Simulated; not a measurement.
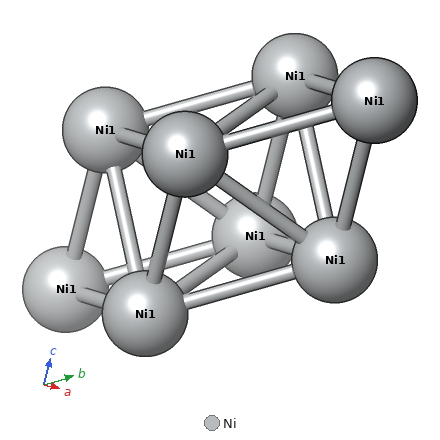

The system is Ni (Fm-3m, No. 225; 1 atom in the cell); the picture shows the reference structure. 
- The energy is mapped over two homogeneous strains (x, y and z along the cube axes).
- First axis: strain +e along x and -e along y. Second axis: strain +e along z and -e/2 along x and y.
- Nothing is relaxed (symmetry fixes all fractional coordinates).
- Grid: 5 × 5 points; 15 points were computed and 10 follow by symmetry.
- Points are written as (first, second).
- Energies are in meV/atom, from the lowest grid point.
- The electronic state followed may not be the lowest one.
- Level of theory: DFT PBE, scalar-relativistic, plane waves, PAW. Settings: cutoff 520 eV, k-mesh 22×22×22, gaussian smearing 0.15 eV, spin-polarised.

Its coordinates:

```
CELL_PARAMETERS angstrom
0.00000 1.75914 1.75914
1.75914 0.00000 1.75914
1.75914 1.75914 0.00000
ATOMIC_POSITIONS crystal
Ni 0.00000 0.00000 0.00000
```

Range: strain +e along x and -e along y from −11.0 to 11.0 %; strain +e along z and -e/2 along x and y from −15.0 to 15.0 %.

> What landscape does the calculation give?

The lowest grid point is at (0.0 %, 0.0 %). It is the only kind of minimum in the scanned range. The highest grid point, (−11.0 %, −15.0 %), lies 266 meV/atom above the lowest. Round the minimum the two coordinates are nearly uncoupled.

| second ↓, first → | −11.0 | −5.5 | 0.0 | 5.5 | 11.0 |
| --- | --- | --- | --- | --- | --- |
| 15.0 | 162 | 172 | 173 | 172 | 162 |
| 7.5 | 82 | 51 | 40 | 51 | 82 |
| 0.0 | 95 | 25 | 0 | 25 | 95 |
| −7.5 | 167 | 65 | 28 | 65 | 167 |
| −15.0 | 266 | 130 | 83 | 130 | 266 |

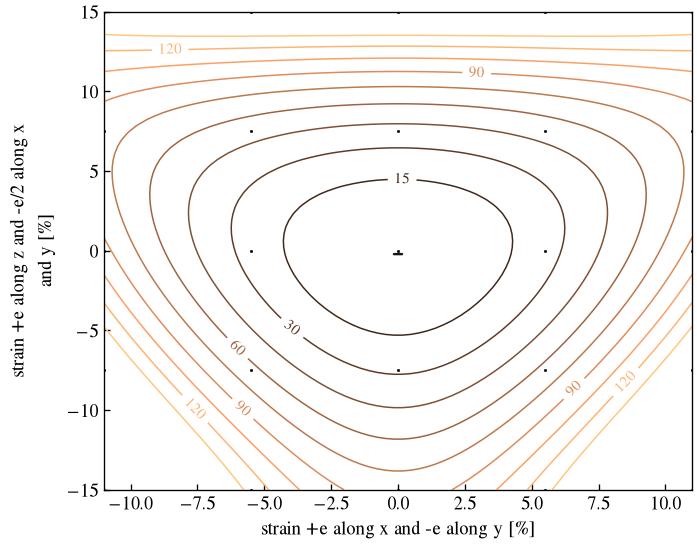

In the figure: contour lines labelled in meV/atom (none above 135), dots at the grid points. Between grid points the surface is interpolated.

Time for the 15 points that were run: 23 min on 1 thread of Arm Neoverse N1, on a shared host.

PAW datasets: the set soft_1.
